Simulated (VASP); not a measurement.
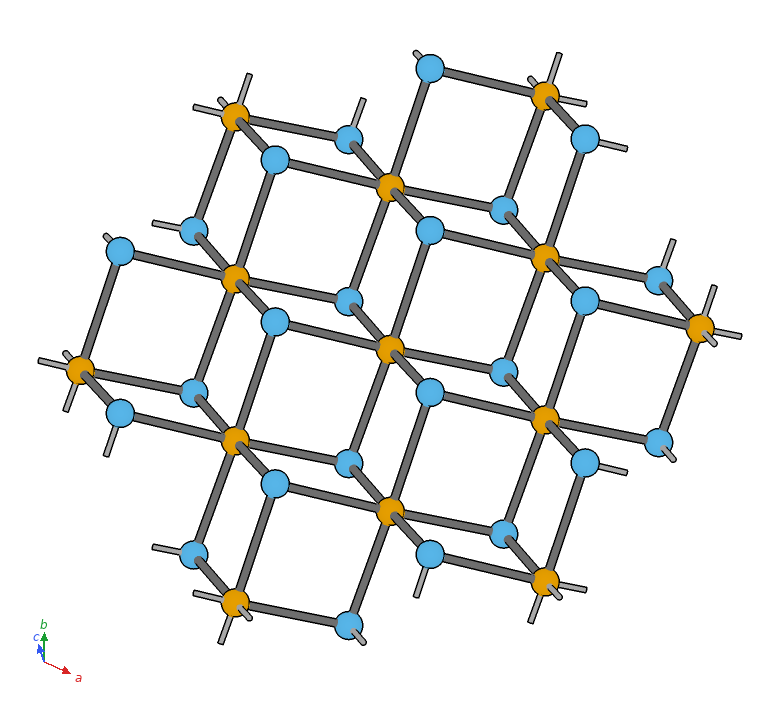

The picture shows a finite piece of the underlying net of a crystal structure, nodes on the atoms' positions. Nodes are coloured by topological kind. One layer is drawn. Short stubs are edges that leave the cut-out.

### Classify the net: periodicity, connectivity, name.

A binodal (3,6)-connected, two-periodic (layers) net. It is the kgd net, known from the layers of CdI2 (1T type).

### Give point symbol and coordination sequence of each kind of node.

3-connected node: 4^3, sequence 3, 12, 9, 24, 15, 36; 6-connected node: 4^6.6^6.8^3, sequence 6, 6, 18, 12, 30, 18.

The net was derived as follows. HfSeS (space group P3m1, No. 156). Coordinates: a cell listed in the Materials Project, as set up for an electronic-structure calculation. Bonds are taken as Hf–S below 2.9 Å and Hf–Se below 3 Å; no other contact counts. The graph is simplified in the usual way: terminal and isolated atoms are pruned, two-connected atoms become edges. Se and S are 3-connected nodes; Hf is a 6-connected node, in the ratio 2:1.

Cost: the PBE single point behind this (3 atoms in its input) needed 38 s on one MPI rank of AMD EPYC 9R45 (Zen 5). Command: `mpirun -np 1 vasp_std > vasp.out`. The host was shared with other jobs.
